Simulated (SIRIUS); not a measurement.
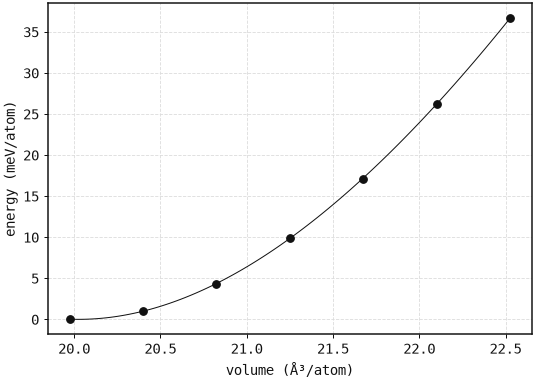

The figure shows the energy against volume for CuCl, space group P6_3mc (No. 186).

Cell as given: a = 3.910 Å, b = 3.910 Å, c = 6.420 Å, α = 90.00°, β = 90.00°, γ = 120.00°; 4 atoms.

How it was computed, with SIRIUS 7.12.0: all-electron LAPW DFT, no spin polarisation; energies at scaled volumes of the given cell, shape and fractions fixed, counted from the fit's minimum, third-order Birch-Murnaghan fit. Level: PBE.

- k mesh: 8×8×4
- occupations: Fermi–Dirac
- smearing width: 0.05 eV
- potentials: all electron FP LAPW
- program settings: basis apw+lo standard, gk cutoff 3.98 1/bohr, pw cutoff 21 1/bohr

**How stiff is the solid, and where is its volume at rest?**

A third-order Birch–Murnaghan fit gives V0 = 20.03 Å³/atom, B0 = 47.4 GPa and B′ = 4.9.

Keep in mind: the fit and the printed pressures don't fully agree, or the minimum lies near the end of the range; shape and atomic fractions are frozen while scaling, which makes layered, chain and framework solids too stiff.

A run of the PBE equation of state behind this (4 atoms in its input) needed 55 min on one thread of Arm Neoverse N1. The host was shared with other jobs.
